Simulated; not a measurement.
Consider Cu.

```
Cu
1.0
     2.42057    0.00000    0.00000
     0.00000    7.89938    0.00000
     0.00000    0.00000    2.45888
Cu
4
Direct
  0.00000 0.13387 0.75000
  0.50000 0.63387 0.75000
  0.00000 0.86613 0.25000
  0.50000 0.36613 0.25000
```

Space group Cmcm; a cell that goes back to a database of computed crystals (as listed there, or changed since), not necessarily the ambient phase; computed pressure about 9 GPa in this cell.

These are results of an electronic-structure code, Kohn-Sham DFT of a periodic cell, HSE06, built-in PAW, not measurements.

### What will maps of the valence pseudo-density and electron localisation function show?

Cu–Cu (2.42 Å): ρ is about 0.31 e/Å³ halfway; the ELF is about 0.20 at the midpoint (no shared electron pair shows on this line).

### Does the calculation make it a metal, or give it a gap?

It is gapless in this calculation (a metal or semimetal).

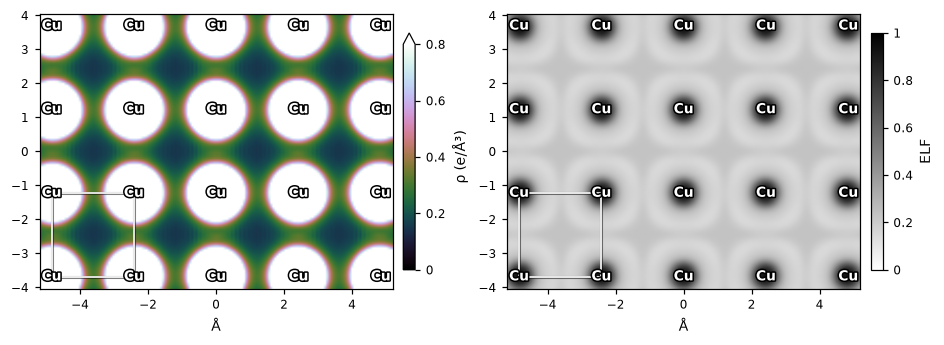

Computed valence pseudo-density and electron localisation function on the (010) plane of the conventional cell, in this order. 

The density is the valence pseudo-density of a PAW calculation; it isn't the true density close to the nuclei.

Time and hardware: a run of the HSE06 single point behind this (2 atoms in its input) took 23 s on one NVIDIA H100 GPU, with 2 threads of AMD EPYC 7R13 (Zen 3). The host was shared, so the time is rough. The program was a development build.
